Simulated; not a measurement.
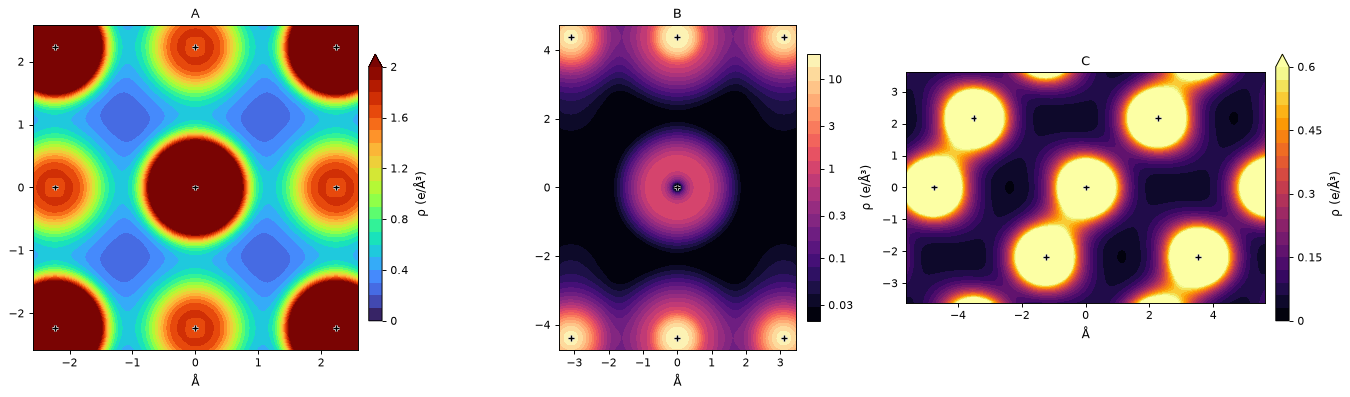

The valence charge density (pseudo) of 3 systems, each on a plane through atoms (crosses mark nuclei in the plane).

Computed with Kohn-Sham DFT of a periodic cell, HSE06, built-in PAW.

System 1: CsSnI₃, the (101) plane of the conventional cell. Space group Pm-3m.

System 2: As, the (110) plane of the conventional cell. Space group R-3m.

```
As
1.0
     3.76159    0.00000    0.00000
    -1.88080    3.25764    0.00000
     0.00000    0.00000   10.54219
As
6
Direct
  0.00000 0.00000 0.22600
  0.66667 0.33333 0.55933
  0.33333 0.66667 0.89267
  0.66667 0.33333 0.10733
  0.33333 0.66667 0.44067
  0.00000 0.00000 0.77400
```

System 3: NbC, the (001) plane of the conventional cell. Space group Fm-3m; computed pressure about −4 GPa in this cell.

**Which map belongs to which system?**

Panel A is system 3, NbC: the plane holds Nb and C. Nb–C (2.23 Å): the density is about 0.56 e/Å³ at the midpoint. Panel B is system 1, CsSnI₃: the plane holds Cs, I and Sn. Sn–I (3.10 Å): the density is about 0.23 e/Å³ at the midpoint. Panel C is system 2, As: the plane holds As. As–As (2.51 Å): ρ is about 0.52 e/Å³ halfway.

Run times: 3 timed runs behind this (HSE06 band structure; inputs of 2 to 5 atoms) took 50 s to 2 min of wall time each, on one NVIDIA H100 GPU, with 2 threads of AMD EPYC 7R13 (Zen 3). The hosts were shared, and the program was a development build.
